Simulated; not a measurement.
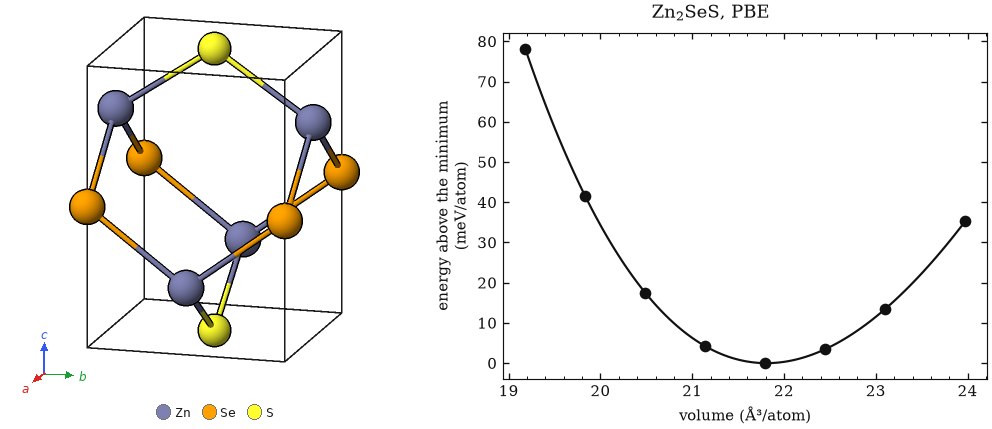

The picture above shows the energy above the minimum against volume for Zn₂SeS, space group P-4m2 (No. 115). The conventional cell is drawn beside the plot.

The given structure:
```
Zn Se S
1.0
     3.95028    0.00000    0.00000
     0.00000    3.95028    0.00000
     0.00000    0.00000    5.58667
Zn Se S
2 1 1
Direct
  0.50000 0.00000 0.76307
  0.00000 0.50000 0.23693
  0.00000 0.00000 0.50000
  0.50000 0.50000 0.00000
```

How it was computed, with an electronic-structure code: third-order Birch-Murnaghan fit to density functional energies at scaled volumes of the given relaxed cell, shape and atoms relaxed at each volume (as far as symmetry leaves them free); energies count from the fitted minimum; plane waves with PAW datasets, Γ-centred k mesh. Level: PBE, no spin polarisation.

- wave cutoff: 420 eV
- k mesh: 8×8×6
- occupations: Gaussian
- smearing width: 0.02 eV

Give the fitted equation-of-state parameters.

A third-order Birch–Murnaghan fit gives V0 = 21.81 Å³/atom, B0 = 62.5 GPa and B′ = 4.5.

Wall times with 4 atoms in the input, where recorded: PBE fixed-volume relaxation (7 runs), 45 to 57 s each; PBE cell relaxation, 72 s. They ran on one thread of Arm Neoverse V1. Each time covers all that its run computed. The hosts were shared, and the program was a development build.
